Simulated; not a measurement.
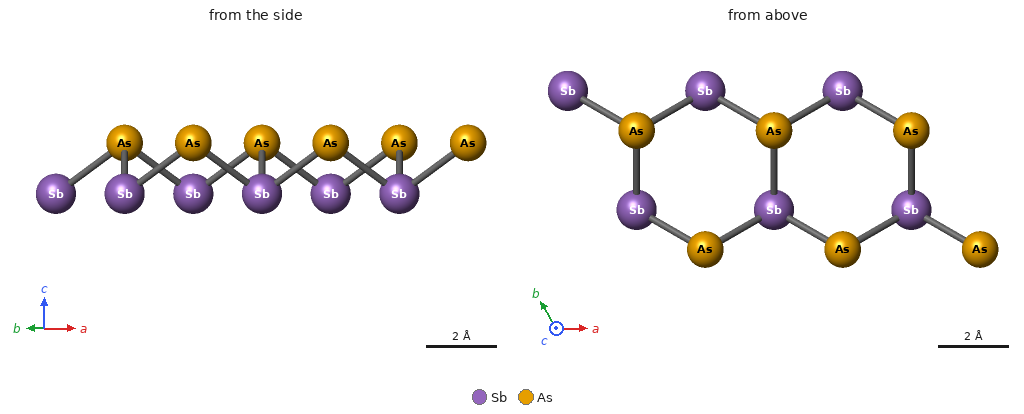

A ball-and-stick picture of a periodic sheet, seen from the side and from above. The surface normal points up in side views; the vacuum is left out. 3×2 cells are drawn in the plane, with atoms at the edges repeated.

The cell holds 1 Sb, 1 As.

**What is exposed at the top and at the bottom?**

The top face ends in As, the bottom face in Sb. The faces differ, so the slab can carry a dipole.

**Give the thickness from the bottom atom to the top atom.**

About 1.5 Å from the lowest to the highest atom.

**What is the stacking of atomic planes, top to bottom?**

Two planes: As / Sb.

**Give the coordination of the atoms.**

The Sb atoms are each bonded to three As in a trigonal pyramidal arrangement at about 2.7 Å. Each As atom has three Sb in a trigonal pyramidal arrangement at about 2.7 Å around it. The bonds build SbAs layers parallel to the surface.

The cell started as a structure listed in the Materials Project, from which a slab or single sheet was cut. The cell was then strained or its atoms displaced on purpose. The atoms were relaxed in a fixed cell with DFT PBE+D3(BJ), scalar-relativistic, plane waves, PAW.

Time and hardware: the PBE+D3(BJ) relaxation behind this (2 atoms in its input) needed 43 s of wall time on one thread (processor not recorded). The command was `dft run input.yaml --threads 1 --pin off --max-ram 3072MiB --backend cpu --events-out ev --progress --plain --runs-dir out`. The program was a development build.
